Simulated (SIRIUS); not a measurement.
**Energy of RbAu along an even scaling of the cell**

System: RbAu (Pm-3m, 2 atoms in the cell).
Method: Kohn-Sham DFT of a periodic cell, PBEsol, dojo-sr-pbesol-0.4.1-standard, no spin polarisation (SIRIUS 7.10.0).

The 7 runs differ only in the geometry, by an even scaling of the cell at fixed fractional positions. The structure derives from an entry of the Crystallography Open Database.

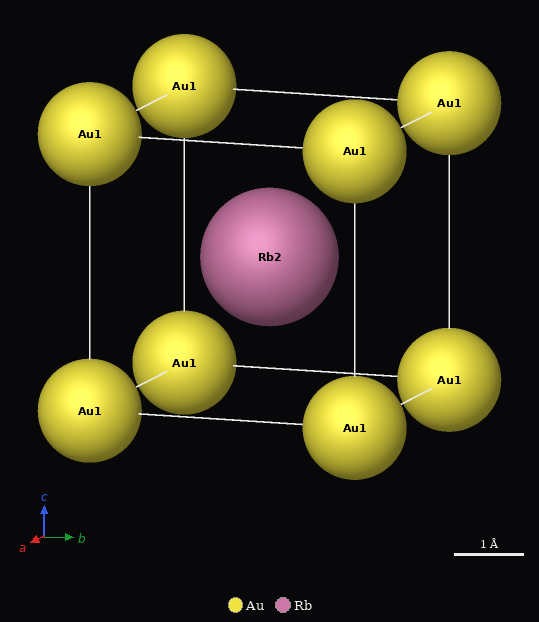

Figure 1. The structure of run 4 (spheres-only view of the cell of the calculation, seen slightly off an axis; atoms are numbered from 1 in the order of the input). An atom can appear more than once, as a periodic image.

## Input of run 4
```
{
  "control": {
    "processing_unit": "cpu",
    "verbosity": 2,
    "num_bands_to_print": 22,
    "print_forces": true,
    "print_stress": true
  },
  "parameters": {
    "electronic_structure_method": "pseudopotential",
    "xc_functionals": ["XC_GGA_X_PBE_SOL", "XC_GGA_C_PBE_SOL"],
    "gk_cutoff": 8.8,
    "pw_cutoff": 17.6,
    "ngridk": [7, 7, 7],
    "shiftk": [0, 0, 0],
    "smearing": "fermi_dirac",
    "smearing_width": 0.0018374661,
    "num_bands": 22,
    "num_mag_dims": 0,
    "num_dft_iter": 100,
    "energy_tol": 1e-08,
    "density_tol": 1e-06
  },
  "iterative_solver": {
    "type": "davidson",
    "min_tolerance": 1e-09,
    "tolerance_scale": [0.1, 0.25]
  },
  "mixer": {
    "type": "anderson",
    "beta": 0.7,
    "max_history": 8
  },
  "settings": {
    "tol_ne": 1e-10,
    "pseudo_grid_cutoff": 6.5
  },
  "unit_cell": {
    "lattice_vectors": [
      [1.0, 0.0, 0.0],
      [0.0, 1.0, 0.0],
      [0.0, 0.0, 1.0]
    ],
    "lattice_vectors_scale": 7.7440976587,
    "atom_coordinate_units": "lattice",
    "atom_types": ["Au", "Rb"],
    "atom_files": {
      "Rb": "Rb.json",
      "Au": "Au.json"
    },
    "atoms": {
      "Au": [
        [0.0, 0.0, 0.0]
      ],
      "Rb": [
        [0.5, 0.5, 0.5]
      ]
    }
  }
}
```

Command:
```bash
upf_to_json Rb.upf
upf_to_json Au.upf
OMP_NUM_THREADS=1 sirius.scf --input=sirius.json --output=out.json --task=0
```

Run 3 has the same physical settings and fractional positions; its lattice vectors (Å) are:
```
   4.070496    0.000000    0.000000
   0.000000    4.070496    0.000000
   0.000000    0.000000    4.070496
```

## Results, with one run withheld

```tsv
run	volume per atom (Å³)	free energy per atom, from the lowest run given (meV)	pressure (GPa)	gap on the mesh (eV)
1	32.345	0.00	0.08	1.01
2	33.034	0.35	−0.25	1.02
3	33.722	?	?	?
4	34.410	4.95	−0.80	1.05
5	35.098	8.87	−1.03	1.07
6	35.786	13.72	−1.23	1.08
7	36.475	19.36	−1.41	1.10
```

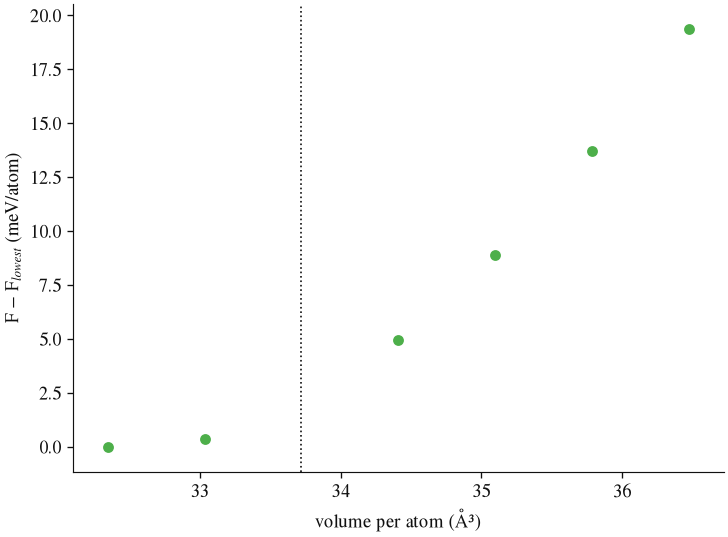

Figure 2. Free energy per atom of the runs given; the dotted line marks run 3.

What should run 3 give?

A cubic polynomial in V^(−2/3) (the Birch–Murnaghan form), fitted to the 6 runs given, misses them by at most 0.01 meV per atom. With x = V^(−2/3) − 0.09441 Å⁻², it reads F = 5.2623 − 2807.7 x + 3.6215e+05 x² + 2.3557e+06 x³ (meV per atom). At run 3 it gives 2.06 meV per atom, and the run itself gives 2.06. The slope of the fit gives a pressure −dF/dV of −0.54 GPa there, and the run prints −0.55 GPa. The fit has its minimum at 32.521 Å³ per atom, where V d²F/dV² gives 16.4 GPa: the bulk modulus at this level, since symmetry fixes the shape and the positions. The gap on the mesh goes, without turning, from 1.01 eV in run 1 to 1.10 eV in run 7; run 3 has 1.04 eV. These are gaps of this functional on this mesh, which can miss the band edges; they aren't the measured gap.

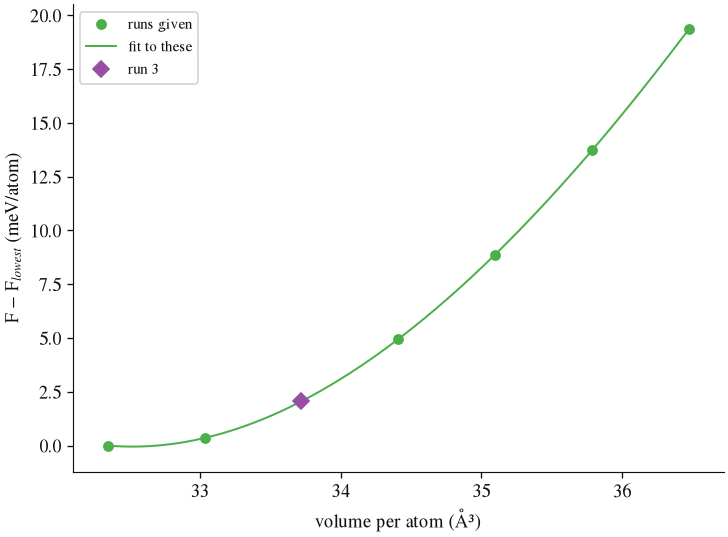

Figure 3. The fit and the withheld run.

## Some lines of the output (run 3)
```
[...]
[find] band gap (eV)                  :       1.03707906
[find] Efermi                         :       0.27222554
[find] Total energy                   :    -174.47357349 (Ha),    -348.94714698 (Ry)
[find] Free energy (E-TS)             :    -174.47357355 (Ha),    -348.94714709 (Ry)
[find] band gap (eV)                  :       1.03725214
[find] Efermi                         :       0.27222216
[find] Total energy                   :    -174.47357349 (Ha),    -348.94714699 (Ry)
[find] band gap (eV)                  :       1.03728624
[find] Efermi                         :       0.27222143
[find] Free energy (E-TS)             :    -174.47357355 (Ha),    -348.94714710 (Ry)
[find] band gap (eV)                  :       1.03728447
[find] Efermi                         :       0.27222173
[find] band gap (eV)                  :       1.03727853
[find] Efermi                         :       0.27222202
```

Notes: Spin–orbit coupling is left out, which matters for Au.

Cost: 7 timed runs behind this (PBEsol single point; inputs of 2 atoms) took 49 to 52 s of wall time each (median 49 s), on one thread of Arm Neoverse V2. The hosts were shared, so the times are rough.
